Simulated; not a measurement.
The structure in question:

```xyz
9
Lattice="3.0594 0.0000 0.0000 -1.5297 2.6495 0.0000 0.0000 0.0000 16.8860" Properties=species:S:1:pos:R:3 pbc="T T T"
W     0.0000    0.0000    9.7241
W     0.0000    0.0000    7.1619
W     0.0000    1.7663   12.8721
W     1.5297    0.8832    4.0139
W     0.0000    1.7663   15.4915
W     1.5297    0.8832    1.3945
N     0.0000    0.0000    0.0000
N     0.0000    1.7663   10.9825
N     1.5297    0.8832    5.9035
```

Describe what this structure looks like.

Answer. Formula: W2N. Space group: P-3m1 (No. 164). Lattice: primitive hexagonal. There are 9 atoms in the cell: 6 W, 3 N. W takes three kinds of site: 2c with three N and one W (2.17 Å to N, 2.56 Å to W); 2d with one W and one N in a nearly linear arrangement (2.62 Å to W, 1.89 Å to N); 2d with three N and one W (2.25 Å to N, 2.62 Å to W). N takes two kinds of site: 1a with six W in an octahedral arrangement at 2.25 Å; 2d with four W at 1.89 to 2.17 Å. Not all metal-metal contacts are counted. The bonds build a three-dimensional framework.

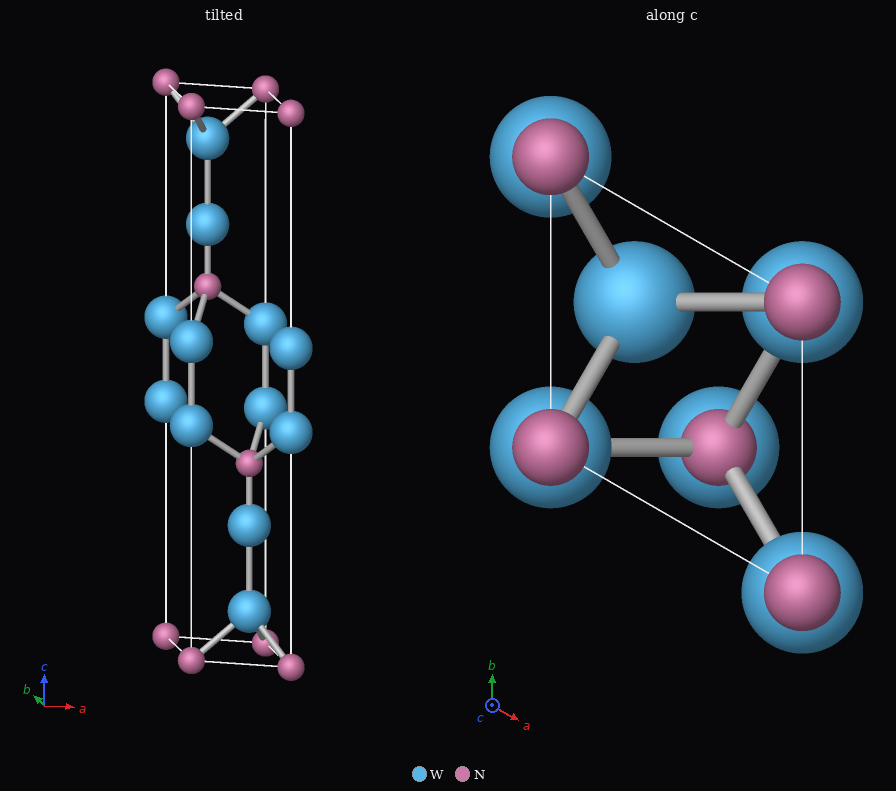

Drawn in the ball-and-stick manner and seen slightly off an axis and along the c axis. Thin lines show the conventional unit cell, with boundary atoms drawn in all their periodic places.

Provenance: a structure listed in the Materials Project. The cell was then strained or its atoms displaced on purpose. A calculation with the program used it as input.

At this level of theory the run's own cell isn't at rest (stretched, at -19 GPa and force components up to 2.8 eV/Å), so its distances can differ from those at equilibrium, the more so the softer the solid.

The PBE single point behind this (9 atoms in its input) took 28 s (wall time) on 2 threads of virtual AMD Turin (Zen 5), with a peak memory of 0.99 GiB. Command: `dft run input.yaml --threads 2 --pin off --max-ram 5120MiB --backend cpu --events-out ev --progress --plain --runs-dir out`. The host was shared, and the program was a development build.
